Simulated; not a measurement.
Input file:

```
crystal:
  lattice:
    - [3.5303341067, 0.0, 0.0]
    - [0.0, 3.5303341067, 0.0]
    - [0.0, 0.0, 3.5303341067]
  atoms:
    - { symbol: Ni, position: [0.5, 0.0, 0.5] }
    - { symbol: Ni, position: [0.0, 0.5, 0.5] }
    - { symbol: Ni, position: [0.5, 0.5, 0.0] }
    - { symbol: Ge, position: [0.0, 0.0, 0.0] }
basis:
  ecutwfc: 520.0
kpoints:
  mp_grid: { grid: [12, 12, 12] }
hamiltonian:
  xc: lda
  pseudopotentials: { kind: paw }
scf:
  occupations: { method: gaussian, width: 0.1 }
output:
  forces: true
  stress: true
  eigenvalues: true
  write_density: true
  write_potential: true
  elf: true
  volumetric_format: npy
relax:
  adjacent_minimum: "off"
  f_tol: 0.005
  max_steps: 80
  cell: { stress_tol: 0.05 }
```

Command:

```sh
dft run input.yaml --threads 4 --pin off --max-ram 8192MiB --backend cpu --events-out ev --progress --plain --runs-dir out
```

Below, planes, directions and counts refer to the conventional cell (a = 3.49 Å, b = 3.49 Å, c = 3.49 Å, α = 90.00°, β = 90.00°, γ = 90.00°).

The fields are those of the relaxed geometry.

Space group Pm-3m; a cell that goes back to a database of computed crystals (as listed there, or changed since), not necessarily the ambient phase; computed without spin polarisation.

Computed with an electronic-structure code, DFT LDA, scalar-relativistic, plane waves, PAW.

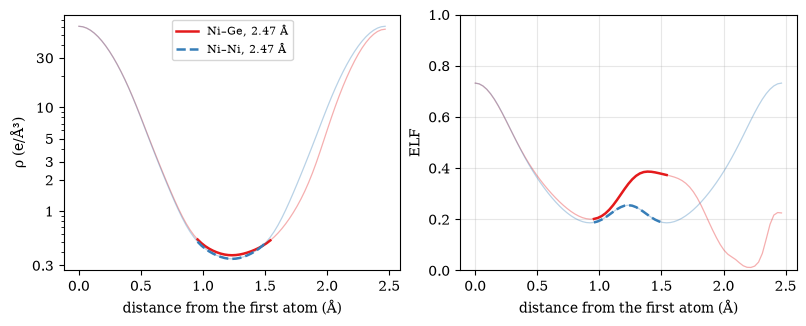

Ni3Ge. Valence pseudo-density and ELF along straight lines between neighbouring atoms. Thin, pale parts lie inside the atomic spheres.

Core electrons are frozen (PAW), and the valence fields are smoothed inside the atomic spheres.

> What can be read from the curves?

Ni–Ge (2.47 Å): ρ at the midpoint is about 0.38 e/Å³; the ELF is about 0.35 at the midpoint.
Ni–Ni (2.47 Å): ρ at the midpoint is about 0.35 e/Å³; the ELF is about 0.25 at the midpoint; no shared electron pair shows on this line.

Cost: the LDA cell relaxation behind this (4 atoms in its input) took 35 s of wall time on 4 threads of Arm Neoverse N1, with a peak memory of 0.49 GiB. The host was shared, so the time is rough. The program was a development build.
